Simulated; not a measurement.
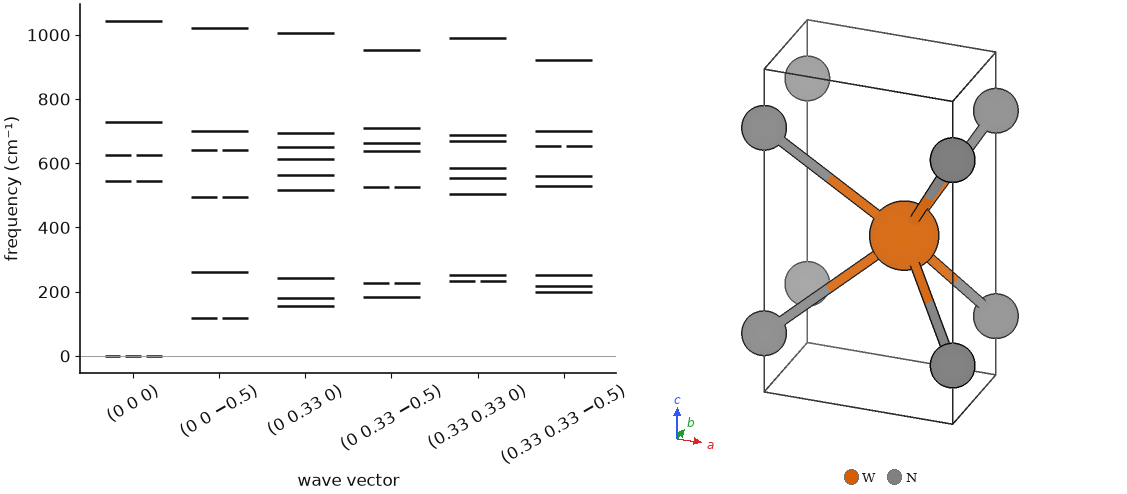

The picture above shows the phonon frequencies at several wave vectors (in fractions of the reciprocal vectors of the given cell) for WN₂, space group P-6m2 (No. 187). Imaginary frequencies are drawn as negative. The cell is drawn beside the plot.

The given structure:
```yaml
crystal:
  lattice:
    - [2.92532, 0.00000, 0.00000]
    - [-1.46266, 2.53340, 0.00000]
    - [0.00000, 0.00000, 3.91261]
  atoms:
    - { symbol: W, position: [0.66667, 0.33333, 0.50000] }
    - { symbol: N, position: [0.00000, 0.00000, 0.81825] }
    - { symbol: N, position: [0.00000, 0.00000, 0.18175] }
```

How it was computed, with an electronic-structure code: harmonic phonon frequencies at the irreducible points of a q mesh with atoms at rest in the given cell, q in fractions of the reciprocal cell vectors, no long-range term at q = 0, imaginary frequencies are negative, the first points where there are many; plane waves with PAW datasets. Level: PBE, no spin polarisation.

- wave cutoff: 420 eV
- k mesh: 12×12×8
- occupations: fixed
- pressure: 0 GPa
- phonon method: linear response
- q mesh: 3×3×2

Is the structure dynamically stable by these modes?

Answer. No frequency is imaginary, so the structure is stable to these displacements at the wave vectors computed.

Where does the highest mode lie?

Answer. The highest mode among the wave vectors computed lies at 1043.7 cm⁻¹, at (0 0 0) (at the zone centre itself the field of polar modes is left out).

The computed values:

```
              at  frequency (cm⁻¹)
         (0 0 0)               0.0
         (0 0 0)               0.0
         (0 0 0)               0.0
         (0 0 0)             545.6
         (0 0 0)             545.6
         (0 0 0)             624.3
         (0 0 0)             624.3
         (0 0 0)             727.8
         (0 0 0)            1043.7
      (0 0 -0.5)             118.9
      (0 0 -0.5)             118.9
      (0 0 -0.5)             262.4
      (0 0 -0.5)             493.6
      (0 0 -0.5)             493.6
      (0 0 -0.5)             640.8
      (0 0 -0.5)             640.8
      (0 0 -0.5)             701.2
      (0 0 -0.5)            1022.4
      (0 0.33 0)             154.3
      (0 0.33 0)             179.8
      (0 0.33 0)             242.3
      (0 0.33 0)             517.0
      (0 0.33 0)             564.1
      (0 0.33 0)             612.5
      (0 0.33 0)             651.8
      (0 0.33 0)             693.6
      (0 0.33 0)            1006.0
   (0 0.33 -0.5)             182.3
   (0 0.33 -0.5)             227.4
   (0 0.33 -0.5)             228.9
   (0 0.33 -0.5)             525.0
   (0 0.33 -0.5)             529.4
   (0 0.33 -0.5)             638.0
   (0 0.33 -0.5)             664.2
   (0 0.33 -0.5)             709.7
   (0 0.33 -0.5)             953.8
   (0.33 0.33 0)             231.9
   (0.33 0.33 0)             234.2
   (0.33 0.33 0)             252.2
   (0.33 0.33 0)             504.1
   (0.33 0.33 0)             553.7
   (0.33 0.33 0)             583.8
   (0.33 0.33 0)             669.3
   (0.33 0.33 0)             687.8
   (0.33 0.33 0)             989.1
(0.33 0.33 -0.5)             197.6
(0.33 0.33 -0.5)             217.7
(0.33 0.33 -0.5)             251.1
(0.33 0.33 -0.5)             529.0
(0.33 0.33 -0.5)             560.8
(0.33 0.33 -0.5)             654.3
(0.33 0.33 -0.5)             662.8
(0.33 0.33 -0.5)             700.6
(0.33 0.33 -0.5)             920.1
```

A run of the PBE phonon calculation behind this took 16 min on one thread of Intel Xeon at 2.5 GHz (Skylake/Cascade Lake), with a peak memory of 0.99 GiB. The command was `dft run input.yaml --threads 1 --pin off --max-ram 2560MiB --backend cpu --events-out ev --progress --plain --runs-dir out`. The host was shared, so the time is rough. The program was a development build.
